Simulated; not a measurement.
AlAs: geometry relaxation (part 1 of 3)

- system: AlAs (slab, 16 atoms in the cell)
- method: DFT PBE+D3(BJ), scalar-relativistic, plane waves, PAW, no spin polarisation

The structure derives from an entry of the Crystallography Open Database. The input holds or restrains some coordinates. Forces given for the steps count only the free coordinates. It belongs to a series of runs on one base structure; here: clean slab, lower planes held. Figures and captions count atoms from 1; the log counts them from 0 in places.

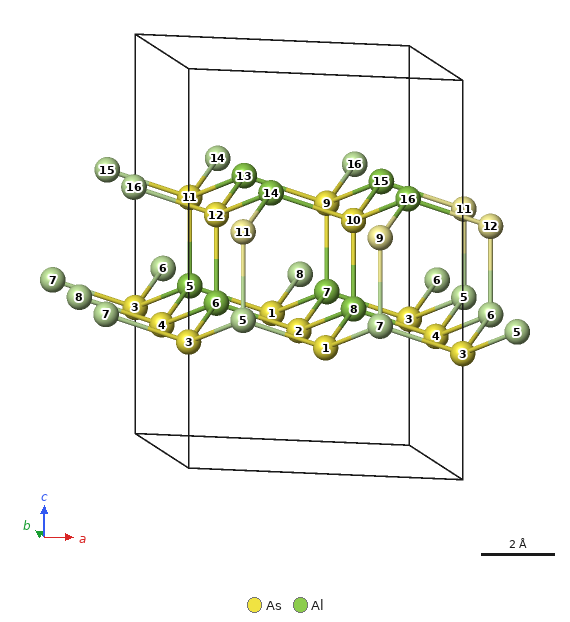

The starting structure (ball-and-stick view of the cell of the calculation, with the vacuum cut short, seen slightly off an axis; neighbours outside the cell are drawn fainter; atoms are numbered from 1 in the order of the input). An atom can appear more than once, as a periodic image. Near neighbours in the periodic cell (some may lie outside the picture): As has 3 Al at 2.45 Å; Al has 4 As at 2.45 Å; As has 4 Al at 2.45 Å; Al has 3 As at 2.45 Å.

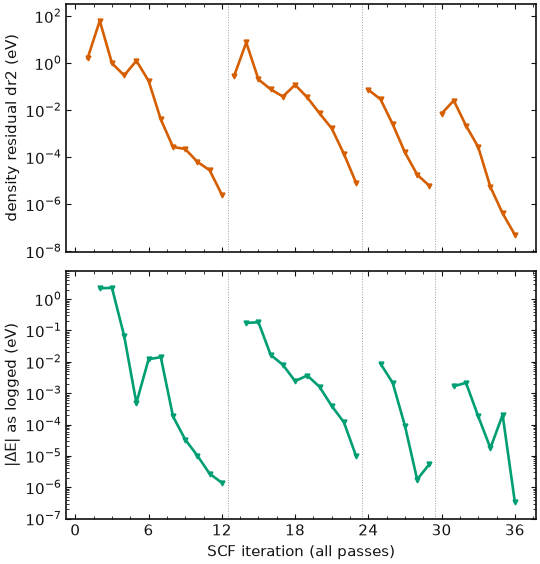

Convergence of the self-consistent field: density residual dr2 and size of the energy change against the SCF iteration. The dotted lines part the SCF passes of the relaxation: geometry steps, rejected trials and re-solves on a re-selected basis. The passes take 12, 11, 6 and 7 iterations.

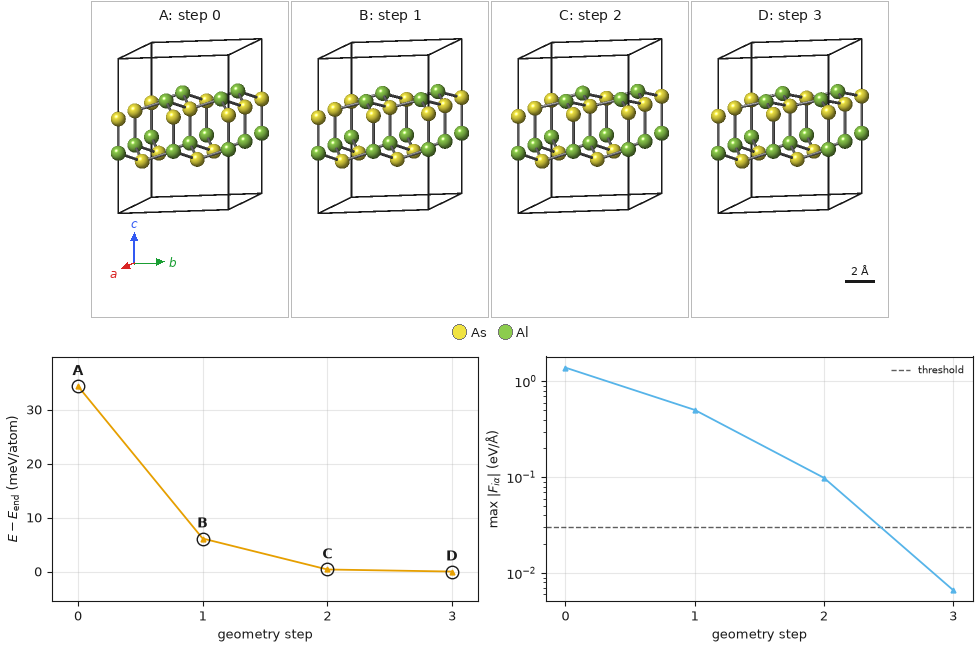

Frames of the restrained relaxation (ball-and-stick view of the cell of the calculation, with the vacuum cut short (origin shifted), seen slightly off an axis) above the curves, on which the letters mark them (the first geometry is step 0 here and step 1 in the log).

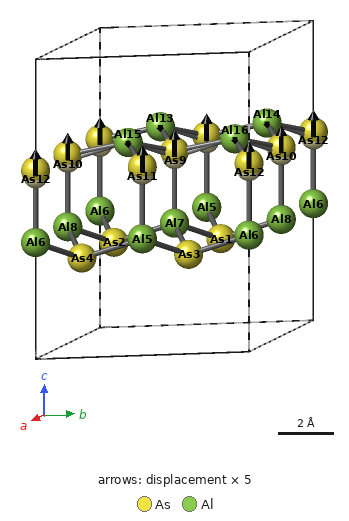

Start (faint) and end (solid) with the displacements as black arrows, magnified 5 times (ball-and-stick view of the cell of the calculation, with the vacuum cut short (origin shifted), seen slightly off an axis). Over 3 geometry steps the energy falls by 34.3 meV per atom. The largest force component goes from 1.4 to 0.0067 eV/Å. The largest moves, 0.20 Å, are those of As9, As10, As11 and As12. By element the largest moves are As 0.20 Å, Al 0.05 Å. The cell stays as it was. Distances before and after: Al5–As11 2.453 → 2.656 Å, As10–Al14 2.453 → 2.380 Å. Among the angles that change: Al8–As10–Al14 109.5° → 103.7°, Al14–As10–Al15 109.5° → 114.6°, As9–Al13–As11 109.5° → 114.6°. (Atoms are counted from 1 in the order of the input.)

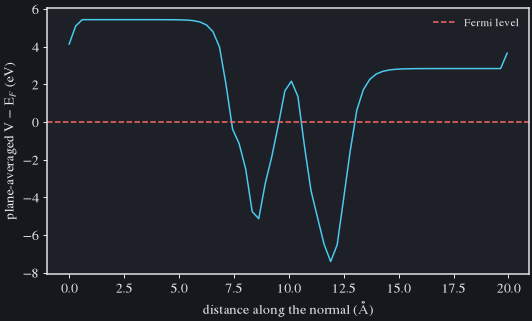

Plane average of the electrostatic potential energy of an electron across the cell, from the Fermi level. The vacuum level lies 2.83 eV above the Fermi level on the upper side and 5.43 eV on the lower.

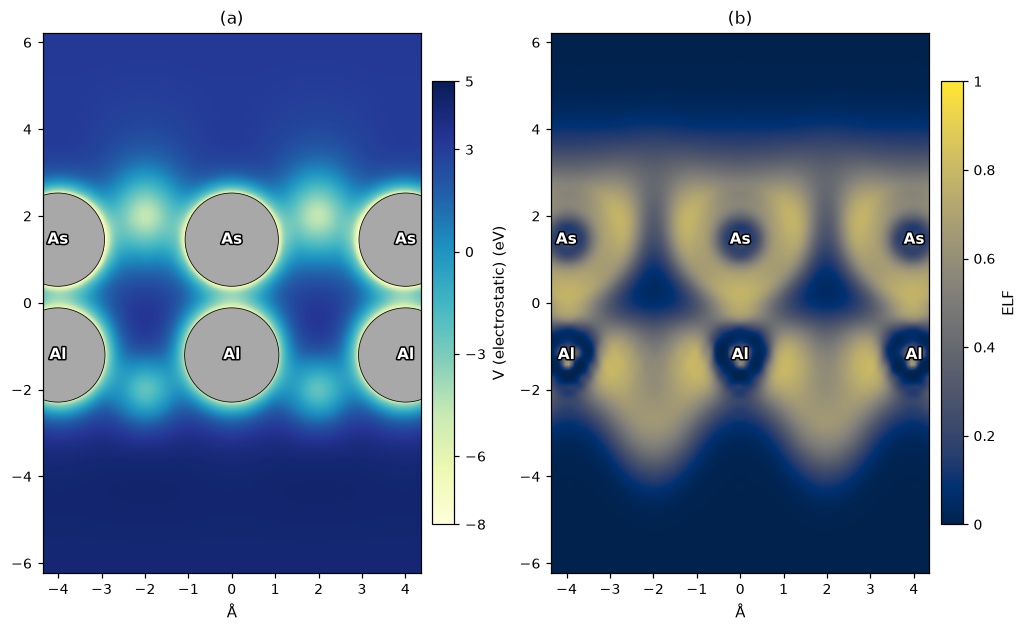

(a) electrostatic potential (local pseudopotential plus Hartree) felt by an electron; (b) ELF on the (100) plane of the calculation cell, a cut from vacuum to vacuum. Grey discs, where drawn, cover atomic cores. Atoms in the plane: Al and As. Al–As (2.66 Å): the ELF peaks at about 0.80 between the atoms, which marks a covalent bond. Core electrons are frozen (PAW), so the fields are smoothed inside the atomic spheres.

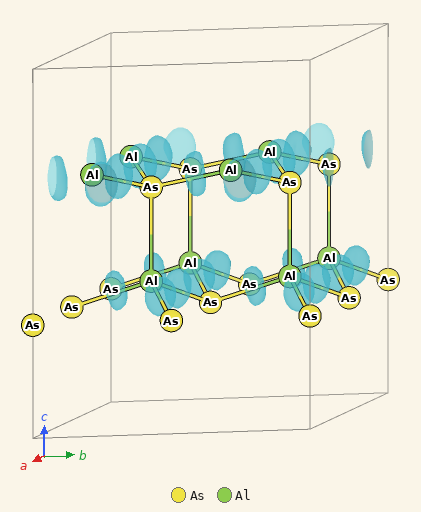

Isosurface of the ELF at 0.85 (cyan), seen slightly off an axis. Only the valence region is drawn (cores and ρ < 0.01 e/Å³ removed). Sticks mark near contacts. Profiles from the grid: Al–As (2.38 Å): the ELF peaks at about 0.90 between the atoms, as expected for localised, shared-pair bonding. Al–As (2.45 Å): the ELF peaks at about 0.90 between the atoms, which marks a shared electron pair.

The input that produced these results follows, with the program's output.

**Input file**
```yaml
crystal:
  lattice:
    - [8.0103882437, 0.0, 0.0]
    - [-4.0051941218, 6.9371997132, 0.0]
    - [0.0, 0.0, 20.087784133]
  atoms:
    - { symbol: As, position: [0.5, 0.0, 0.3982519897] }
    - { symbol: As, position: [0.5, 0.5, 0.3982519897] }
    - { symbol: As, position: [0.0, 0.0, 0.3982519897] }
    - { symbol: As, position: [0.0, 0.5, 0.3982519897] }
    - { symbol: Al, position: [0.1666666667, 0.8333333333, 0.4389511938] }
    - { symbol: Al, position: [0.1666666667, 0.3333333333, 0.4389511938] }
    - { symbol: Al, position: [0.6666666667, 0.8333333333, 0.4389511938] }
    - { symbol: Al, position: [0.6666666667, 0.3333333333, 0.4389511938] }
    - { symbol: As, position: [0.6666666667, 0.8333333333, 0.5610488062] }
    - { symbol: As, position: [0.6666666667, 0.3333333333, 0.5610488062] }
    - { symbol: As, position: [0.1666666667, 0.8333333333, 0.5610488062] }
    - { symbol: As, position: [0.1666666667, 0.3333333333, 0.5610488062] }
    - { symbol: Al, position: [0.3333333333, 0.6666666667, 0.6017480103] }
    - { symbol: Al, position: [0.3333333333, 0.1666666667, 0.6017480103] }
    - { symbol: Al, position: [0.8333333333, 0.6666666667, 0.6017480103] }
    - { symbol: Al, position: [0.8333333333, 0.1666666667, 0.6017480103] }
basis:
  ecutwfc: 420
kpoints:
  mp_grid: { grid: [2, 2, 1] }
hamiltonian:
  xc: pbe
  dispersion: d3bj
scf:
  occupations: { method: gaussian, width: 0.05 }
output:
  forces: true
  eigenvalues: true
  write_density: true
  write_potential: true
  elf: true
  volumetric_format: npy
relax:
  adjacent_minimum: "off"
  f_tol: 0.03
  max_steps: 70
  constraints: [{ sites: [0, 1, 2, 3, 4, 5, 6, 7] }]
efield:
  axis: 3
  dipole_correction: true
  ramp_width: 0.04
```

Command:
```bash
dft run input.yaml --threads 4 --pin off --max-ram 10240MiB --backend cpu --events-out ev --progress --plain --runs-dir out
```

**Log**
```
Engine: dft, aarch64-unknown-linux-gnu
Pseudopotentials: kind: paw
Pseudopotential: As, paw, valence charge 15, recommended cutoff 420 eV (normal), As.paw
Pseudopotential: Al, paw, valence charge 3, recommended cutoff 420 eV (normal), Al.paw
Functional definition: PBE
  parameter kappa = 0.804
  parameter beta = 0.06672455060314922
  exchange = pbe_x(kappa = kappa, mu = beta*pi^2/3)
  correlation = pbe_c(beta = beta)
Crystal: 16 atoms, lattice volume = 1116.271 Å³
Basis set: ecut = 420 eV, 21889 PW (Γ), exchange–correlation on 108×108×270 points (8 copies of the dense FFT grid, shifted against one another)
Bands: 88, of which v1, the nominal top of the filled ones, is band 72 counted from 1 (71 counted from 0)
Symmetry: 24 space group operations
Space group: P3m1 (ITA 156), of the structure as read, at distance tolerance 1.0e-4 Å
k-points: 2 of 4
Non-local potential: As, projectors of the file, l = 0: 2, l = 1: 2, l = 2: 3, l = 3: 1
Non-local potential: Al, projectors of the file, l = 0: 2, l = 1: 2, l = 2: 1
PAW form: soft (Blöchl's): semilocal exchange-correlation on the pseudo side does not see the compensation charge
PAW one-centre angular grid: As, 590 points (default); XC on 64 Gauss nodes
PAW one-centre angular grid: Al, 110 points (default); XC on 64 Gauss nodes
Initial density: superposition of atomic densities (neutral atoms: chi_scale 0, normalization atom), corrected by the library's trained network
Initial wavefunctions: pseudopotential atomic-orbital guess
Functional: x = pbe(κ = 0.804, μ = 0.2195149727645171), c = pbe(β = 0.06672455060314922)
SCF iter   1: F=—  HF=-43152.092348 eV  |F-HF|=—  |Δ(HF+E_count)|=         —  Δρ=3.02e-3  dr2=1.59e0  ethr=1.77e-3  p=0.616 e·Å  D=9.99e-2 V/Å  ΔV_dip=-2.01 eV  dr2_dipole=6.25e-1  V_vac-E_F(+/−)=3.45/5.46 eV  ⟨swp⟩=8.5  Hψ=733  notcnv=0  defer=4
efield: sawtooth ramp at fractional position 0.9800 (placed from the atoms, in the widest stretch of the axis that holds none; the zero of the levels goes with the place), width 0.0400; the density the first Hamiltonian is built on has a dipole p = 0.616 e·Å; the dipole correction subtracts the counter field D = 9.99e-2 V/Å, which shifts the + side's vacuum level by -2.01 eV against the − side's; the planar-averaged density in the ramp window peaks in size at 7.7e-6 e/Å³
preconditioner: auto → Resta (q_TF=auto, 1.939 Å⁻¹)  ε∞=2.4  [insulator: Δε(μ)=0.541 eV  Ē_g=7.434 eV  σ=0.050 eV  W_gap=1.00  n_scr=150 (ndim 8)  ℏωp=8.9 eV  f_vac=0.603  D(μ)=0.00/eV (n_scr^D=0)  ε∞_Penn≈2.4  vacuum switching on, ρ_ref=4.0e-3 e/Å³]
SCF iter   2: F=—  HF=-43154.306766 eV  |F-HF|=—  |Δ(HF+E_count)|=    2.21e0  Δρ=1.84e-2  dr2=6.25e1  ethr=1.10e-3  p=1.206 e·Å  D=1.96e-1 V/Å  ΔV_dip=-3.93 eV  dr2_dipole=2.74e1  V_vac-E_F(+/−)=2.36/6.29 eV  ⟨swp⟩=3.0  Hψ=252  notcnv=0  defer=20  recentre
preconditioner: auto → LDOS  [insulator: Δε(μ)=0.247 eV  Ē_g=7.139 eV  σ=0.050 eV  W_gap=0.67  n_scr=150 (ndim 8)  ℏωp=8.9 eV  f_vac=0.603  D(μ)=30.85/eV (n_scr^D=212)  ε∞_Penn≈2.6  β→1.0]
SCF iter   3: F=—  HF=-43152.029874 eV  |F-HF|=—  |Δ(HF+E_count)|=    2.28e0  Δρ=2.38e-3  dr2=9.86e-1  ethr=1.10e-3  p=0.648 e·Å  D=1.05e-1 V/Å  ΔV_dip=-2.11 eV  dr2_dipole=3.83e-1  V_vac-E_F(+/−)=3.37/5.48 eV  ⟨swp⟩=3.0  Hψ=245  notcnv=0  defer=8
SCF iter   4: F=—  HF=-43151.963055 eV  |F-HF|=—  |Δ(HF+E_count)|=   6.68e-2  Δρ=1.45e-3  dr2=2.99e-1  ethr=6.84e-4  p=0.704 e·Å  D=1.14e-1 V/Å  ΔV_dip=-2.29 eV  dr2_dipole=1.08e-1  V_vac-E_F(+/−)=3.22/5.51 eV  ⟨swp⟩=1.0  Hψ=178  notcnv=0  defer=10
SCF iter   5: F=—  HF=-43151.962568 eV  |F-HF|=—  |Δ(HF+E_count)|=   4.87e-4  Δρ=2.64e-3  dr2=1.26e0  ethr=2.08e-4  p=0.787 e·Å  D=1.28e-1 V/Å  ΔV_dip=-2.56 eV  dr2_dipole=5.01e-1  V_vac-E_F(+/−)=2.98/5.55 eV  ⟨swp⟩=2.5  Hψ=199  notcnv=0  defer=15  recentre
SCF iter   6: F=—  HF=-43151.950484 eV  |F-HF|=—  |Δ(HF+E_count)|=   1.21e-2  Δρ=1.03e-3  dr2=1.76e-1  ethr=2.08e-4  p=0.712 e·Å  D=1.15e-1 V/Å  ΔV_dip=-2.32 eV  dr2_dipole=6.57e-2  V_vac-E_F(+/−)=3.17/5.49 eV  ⟨swp⟩=2.0  Hψ=218  notcnv=0  defer=18
SCF iter   7: F=—  HF=-43151.936396 eV  |F-HF|=—  |Δ(HF+E_count)|=   1.41e-2  Δρ=2.66e-4  dr2=4.02e-3  ethr=1.22e-4  p=0.742 e·Å  D=1.20e-1 V/Å  ΔV_dip=-2.42 eV  dr2_dipole=9.74e-4  V_vac-E_F(+/−)=3.06/5.48 eV  ⟨swp⟩=1.5  Hψ=161  notcnv=0  defer=18
SCF iter   8: F=—  HF=-43151.936214 eV  |F-HF|=—  |Δ(HF+E_count)|=   1.82e-4  Δρ=9.51e-5  dr2=2.71e-4  ethr=2.79e-6  p=0.745 e·Å  D=1.21e-1 V/Å  ΔV_dip=-2.43 eV  dr2_dipole=9.41e-5  V_vac-E_F(+/−)=3.05/5.48 eV  ⟨swp⟩=2.0  Hψ=197  notcnv=0  defer=18
SCF iter   9: F=—  HF=-43151.936181 eV  |F-HF|=—  |Δ(HF+E_count)|=   3.32e-5  Δρ=4.46e-5  dr2=2.23e-4  ethr=1.88e-7  p=0.742 e·Å  D=1.20e-1 V/Å  ΔV_dip=-2.42 eV  dr2_dipole=6.89e-5  V_vac-E_F(+/−)=3.05/5.47 eV  ⟨swp⟩=2.0  Hψ=217  notcnv=0  defer=18
SCF iter  10: F=—  HF=-43151.936171 eV  |F-HF|=—  |Δ(HF+E_count)|=   1.02e-5  Δρ=2.57e-5  dr2=6.32e-5  ethr=1.55e-7  p=0.742 e·Å  D=1.20e-1 V/Å  ΔV_dip=-2.41 eV  dr2_dipole=1.81e-5  V_vac-E_F(+/−)=3.05/5.47 eV  ⟨swp⟩=1.0  Hψ=158  notcnv=0  defer=18
SCF iter  11: F=—  HF=-43151.936168 eV  |F-HF|=—  |Δ(HF+E_count)|=   2.70e-6  Δρ=1.45e-5  dr2=2.77e-5  ethr=1.56e-8  p=0.741 e·Å  D=1.20e-1 V/Å  ΔV_dip=-2.41 eV  dr2_dipole=9.14e-6  V_vac-E_F(+/−)=3.06/5.47 eV  ⟨swp⟩=22.0  Hψ=1824  notcnv=0
SCF iter  12: F=-43151.936163 eV  HF=-43151.936166 eV  |F-HF|=3.28e-6  |Δ(HF+E_count)|=   1.40e-6  Δρ=4.13e-6  dr2=2.55e-6  ethr=1.56e-8  p=0.741 e·Å  D=1.20e-1 V/Å  ΔV_dip=-2.41 eV  dr2_dipole=8.89e-7  V_vac-E_F(+/−)=3.06/5.47 eV  ⟨swp⟩=12.0  Hψ=1377  notcnv=0
SCF 1 converged in 12 iterations: F = -43151.936163 eV  dr2 = 2.55e-6
  greatest PAW one-centre occupation: 0.999 electrons in one spin orbital (limit 2), on the As atom at site 3 (counted from 0), in its partial waves of l = 2
relax step   1: F+E_penalty+E_count = -43151.93616322 eV  Δ(F+E_penalty+E_count) = +0.000e0 eV  max|allowed force component| = 1.393e0 eV/Å  Δτ_max = 0.0000 Å  (12 SCF iters, dr2 threshold 2.25e-5 eV, accepted)
Initial density: handed on by an earlier stage of this run
Initial wavefunctions: those handed on with the density
iter 1 solved again at ethr=2.20e-4 eV; its pass at ethr=3.10e-3 eV (dr2=3.16e-1 eV) is discarded
```

Cost: a run of the PBE+D3(BJ) relaxation behind this (16 atoms in its input) needed 18 s (wall time) on 4 threads of Arm Neoverse V1, with a peak memory of 1.4 GiB. The host was shared, and the program was a development build.
